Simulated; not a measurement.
## SiO$_{2}$: 8 runs along one coordinate

System: SiO$_{2}$ (P3₂21, 9 atoms in the cell).
Method: DFT PBE+D3(BJ), scalar-relativistic, plane waves, PAW, no spin polarisation.

The 8 runs differ only in the geometry, by a strain of the cell at fixed fractional positions. Against run 4, the strain is εzz = η. The structure derives from an entry of the Crystallography Open Database.

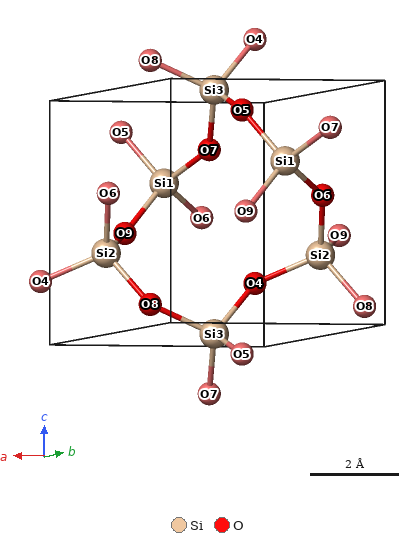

Figure 1. The structure of run 4 (ball-and-stick view of the cell of the calculation, seen at an oblique angle; neighbours outside the cell are drawn fainter; atoms are numbered from 1 in the order of the input).

## Input of run 4
```yaml
crystal:
  lattice:
    - [4.9152816797, 0.0, 0.0]
    - [-2.4576408399, 4.2567588014, 0.0]
    - [0.0, 0.0, 5.6254157166]
  atoms:
    - { symbol: Si, position: [0.4661190445, 0.0, 0.6666666667] }
    - { symbol: Si, position: [0.0, 0.4661190445, 0.3333333333] }
    - { symbol: Si, position: [0.5338809555, 0.5338809555, 0.0] }
    - { symbol: O, position: [0.2739841229, 0.4101484779, 0.2202283379] }
    - { symbol: O, position: [0.5898515221, 0.863835645, 0.8868950046] }
    - { symbol: O, position: [0.136164355, 0.7260158771, 0.5535616712] }
    - { symbol: O, position: [0.4101484779, 0.2739841229, 0.7797716621] }
    - { symbol: O, position: [0.863835645, 0.5898515221, 0.1131049954] }
    - { symbol: O, position: [0.7260158771, 0.136164355, 0.4464383288] }
basis:
  ecutwfc: 420
kpoints:
  mp_grid: { grid: [6, 6, 4] }
hamiltonian:
  xc: pbe
  dispersion: d3bj
scf:
  occupations: { method: gaussian, width: 0.05 }
output:
  forces: true
  stress: true
  eigenvalues: true
```

Command:
```bash
dft run input.yaml --threads 2 --pin off --max-ram 5120MiB --backend cpu --events-out ev --progress --plain --runs-dir out
```

Run 5 differs from it as follows:
```diff
-    - [0.0, 0.0, 5.6254157166]
+    - [0.0, 0.0, 5.8287439955]
```

## Results, with one run withheld

| run | strain parameter η (%) | free energy per atom, from the lowest run given (meV) | pressure (GPa) | gap on the mesh (eV) |
| --- | --- | --- | --- | --- |
| 1 | −14.4578 | 155.52 | 28.84 | 6.43 |
| 2 | −10.8434 | 56.63 | 17.39 | 6.29 |
| 3 | −7.2289 | 1.52 | 7.87 | 6.09 |
| 4 | 0.0000 | 0.00 | −6.52 | 5.52 |
| 5 | 3.6145 | ? | ? | ? |
| 6 | 7.2289 | 110.91 | −16.15 | 4.79 |
| 7 | 9.0313 | 152.16 | −17.97 | 4.58 |
| 8 | 10.8434 | 198.06 | −19.59 | 4.38 |

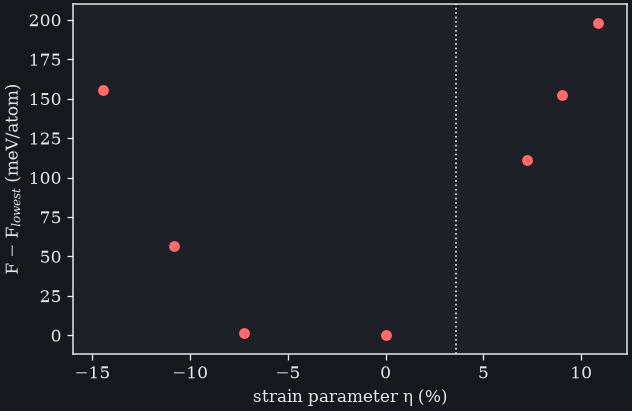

Figure 2. Free energy per atom of the runs given; the dotted line marks run 5.

Fit the runs given and predict run 5.

A cubic polynomial in the coordinate, fitted to the 7 runs given, misses them by at most 0.40 meV per atom. With x = η + 0.7752, it reads F = −6.3155 + 6.7644 x + 1.1261 x² − 0.01693 x³ (meV per atom). At run 5 it gives 43.65 meV per atom, and the run itself gives 43.64. The fit has its minimum at η = −3.5989 %. The gap on the mesh goes, without turning, from 6.43 eV in run 1 to 4.38 eV in run 8; run 5 has 5.17 eV. These are gaps of this functional on this mesh, which can miss the band edges; they aren't the measured gap.

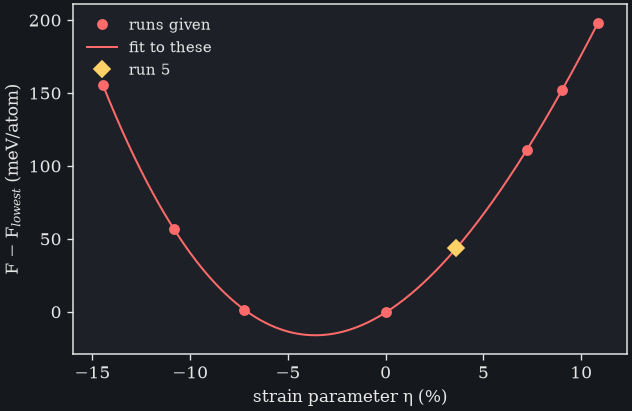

Figure 3. The fit and the withheld run.

## Output, shortened to warnings, some set-up lines, iterations and results (run 5)
```
Basis set: ecut = 420 eV, 2401 PW (Γ), exchange–correlation on 72×72×80 points (8 copies of the dense FFT grid, shifted against one another)
Symmetry: 6 space group operations
k-points: 24 of 144 (time reversal used)
Initial density: superposition of atomic densities (neutral atoms: chi_scale 0, normalization atom), corrected by the library's trained network
[...]
SCF iter   1: F=—  HF=-5322.925666 eV  |F-HF|=—  |Δ(HF+E_count)|=         —  Δρ=1.49e-3  dr2=1.35e-3  ethr=1.77e-3  ⟨swp⟩=6.4  Hψ=4202  notcnv=0  defer=19
SCF iter   2: F=—  HF=-5322.927970 eV  |F-HF|=—  |Δ(HF+E_count)|=   2.30e-3  Δρ=5.96e-4  dr2=1.72e-4  ethr=2.81e-6  ⟨swp⟩=2.8  Hψ=1720  notcnv=0  defer=48
SCF iter   3: F=—  HF=-5322.928517 eV  |F-HF|=—  |Δ(HF+E_count)|=   5.47e-4  Δρ=2.33e-4  dr2=3.88e-5  ethr=3.57e-7  ⟨swp⟩=2.3  Hψ=1226  notcnv=0  defer=24
SCF iter   4: F=—  HF=-5322.928604 eV  |F-HF|=—  |Δ(HF+E_count)|=   8.71e-5  Δρ=4.38e-5  dr2=2.25e-6  ethr=8.09e-8  ⟨swp⟩=2.0  Hψ=1172  notcnv=0  defer=24
SCF iter   5: F=—  HF=-5322.928608 eV  |F-HF|=—  |Δ(HF+E_count)|=   4.33e-6  Δρ=1.28e-5  dr2=2.01e-7  ethr=4.69e-9  ⟨swp⟩=2.0  Hψ=1125  notcnv=0  defer=24
SCF iter   6: F=-5322.928609 eV  HF=-5322.928609 eV  |F-HF|=2.73e-8  |Δ(HF+E_count)|=   5.96e-7  Δρ=3.70e-6  dr2=1.10e-8  ethr=2.08e-10  ⟨swp⟩=10.0  Hψ=3626  notcnv=0
SCF 1 converged in 6 iterations: F = -5322.928609 eV  dr2 = 1.10e-8
SCF converged after 6 iterations
Free energy (F): -5322.928609 eV
Harris-Foulkes:  -5322.928609 eV  (|F-HF|=2.73e-8)
Internal energy: -5322.928609 eV  (E = F + TS)
E sigma→0 (E₀):  -5322.928609 eV
Fermi energy:    4.472653 eV
--- Per-component energies (eV) ---
  E_band       = -223.567409
  E_kinetic    = 1191.516659
  E_local      = -2957.013653  (includes V_loc(G=0)·N_el)
  E_nonlocal   = 356.057871
  E_hartree    = 1059.216194
  E_xc         = -608.715161
  E_vxc        = -706.031878  (∫ρ·V_xc dr)
  E_paw        = -2490.748494  (= ΣΔE_a)
  E_vpaw       = -226.543876  (= ΣTr[D̂ρ^β])
  E_aug_tail   = 0.015138  (compensation charges beyond the density's cutoff)
  E_ewald      = -1872.073767
  E_disp       = -1.183396  (pairwise vdW)
  E_smearing   = -0.000000  (= −TS)
  E_closure    = 0.000000  (closes the sum)
  Σ components = -5322.928609   (vs F -5322.928609, Δ=0.00e0)
--- Forces (eV/Å), atoms counted from 1 ---
  atom   1  Si     0.77979179     0.00000000     0.00000000
  atom   2  Si    -0.38989589     0.67531950     0.00000000
  atom   3  Si    -0.38989589    -0.67531950    -0.00000000
  atom   4  O      0.29527562     0.49685746    -0.96326481
  atom   5  O     -0.57792899     0.00728746    -0.96326481
  atom   6  O      0.28265337    -0.50414492    -0.96326481
  atom   7  O      0.28265337     0.50414492     0.96326481
  atom   8  O      0.29527562    -0.49685746     0.96326481
  atom   9  O     -0.57792899    -0.00728746     0.96326481
  max |Σ_I F_I| component: 3.33e-16 eV/Å
--- Stress (GPa, compression-positive) ---
       -8.233309       0.000000      -0.000000
        0.000000      -8.233309      -0.000000
       -0.000000      -0.000000     -19.040851
  P = ⅓ Tr σ = -11.8358 GPa (-118.358 kbar)
```

Cost: 8 timed runs behind this (PBE+D3(BJ) single point; inputs of 9 atoms) needed 2.2 to 2.7 s of wall time each (median 2.4 s), on 2 threads of Intel Xeon Platinum 8488C (Sapphire Rapids). The hosts were shared, so the times are rough. The program was a development build.
